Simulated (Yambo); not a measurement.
System: zincblende GaP, space group F-43m, 2 atoms in the primitive cell; cubic a = 5.451 Å. Starting point: PBEsol, PseudoDojo 0.4.1 SR PBEsol standard, no spin polarisation, no spin-orbit coupling, 6×6×6 k mesh, 1088 eV cutoff, fixed occupations (Yambo). Many-body step: HF with cutoff of exchange and Vxc 80 Ry.

In PBEsol the smallest gap over these k points is 1.52 eV, with direct gaps of 1.74 eV at Γ and 4.23 eV at X.

**What does HF give?**

Over the k points that were corrected, the smallest gap goes from 1.52 eV in PBEsol (Γ to X) to 6.90 eV in HF (Γ to X), a change of +5.38 eV (+354 %). Counted from the valence top, the lowest empty level moves by +5.66 eV at Γ and +5.38 eV at X: a spread of 0.28 eV on a mean of 5.52 eV, so one scissor shift describes this level well. Only two empty levels a point were corrected, so a higher one could drop under them. The top filled level also moves against the valence top, by −1.50 eV at X.

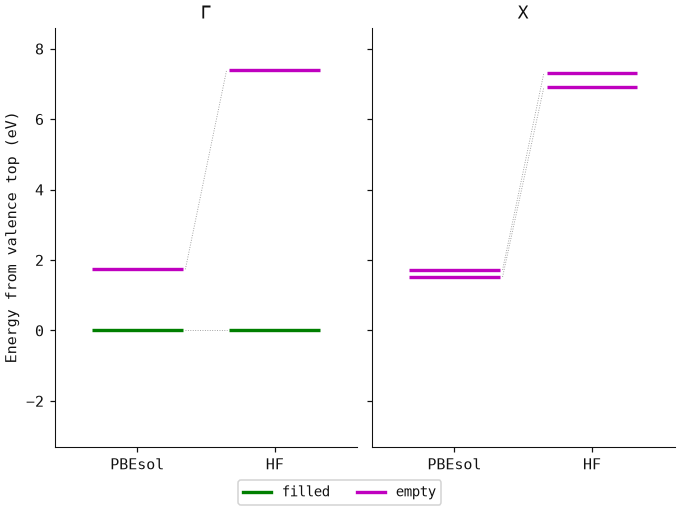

Levels at Γ and X in PBEsol and in HF, each set counted from its own valence top. Only the states that were corrected are drawn, so degenerate partners can be missing.

| k point | PBEsol direct gap (eV) | HF direct gap (eV) |
| --- | --- | --- |
| Γ | 1.74 | 7.40 |
| X | 4.23 | 11.11 |

Hartree-Fock has no screening and overstates gaps by far. The potentials hold a filled d shell without the s and p states of that shell, which can shift GW gaps by tenths of an eV, either way. The k mesh is thin for exact exchange.

Run time: the Yambo run behind this (2 atoms in its input) took 3.8 s on one thread of Intel Xeon Platinum 8259CL (Skylake/Cascade Lake). The host was shared with other jobs. The ground-state run before it isn't counted.
